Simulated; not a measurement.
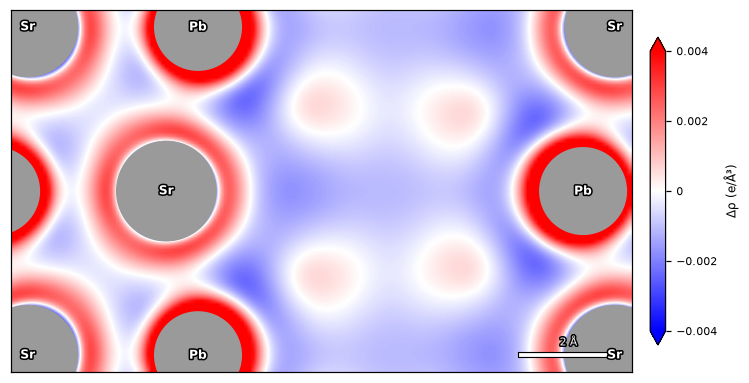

SrPb: difference of two self-consistent densities at the same geometry, ρ(LDA) − ρ(PBE), on the (101) plane of the conventional cell. Grey discs cover the cores, where the PAW densities can't be compared. Cores are masked to 1.0 Å (Sr) and 0.9 Å (Pb).

Space group Cmcm; not relaxed (largest force 0.8 eV/Å). Spin-orbit coupling, left out here, splits and shifts the levels of such heavy elements, by tenths of an eV up to several eV.

Both runs: unnamed code, scalar-relativistic, plane waves and PAW, same cutoff, k-points and PAW files (made with PBE).

```
Sr Pb
1.0
     5.01800    0.00000    0.00000
     0.00000   12.23000    0.00000
     0.00000    0.00000    4.64800
Sr Pb
4 4
Direct
  0.50000 0.63200 0.75000
  0.00000 0.13200 0.75000
  0.00000 0.86800 0.25000
  0.50000 0.36800 0.25000
  0.50000 0.92200 0.75000
  0.00000 0.42200 0.75000
  0.00000 0.57800 0.25000
  0.50000 0.07800 0.25000
```

Q: How does the change of level move the electrons?

A: Against PBE, and outside the masked cores, the largest gain lies at the edge of the masked core of Pb, and the largest loss, 0.002 e/Å³, lies 1.8 Å from a lead nucleus.
Bader charges are Sr +1.24 and Pb −1.24 e with PBE and Sr +1.19 and Pb −1.19 e with LDA. Among metals such charges hang on how the charge between the atoms is shared out.
At this volume the pressure is 2 GPa with PBE and −1 GPa with LDA.

Run times: 85 s (LDA) and 100 s (base cell), on 1 thread of Arm Neoverse N1, with other jobs on the host.
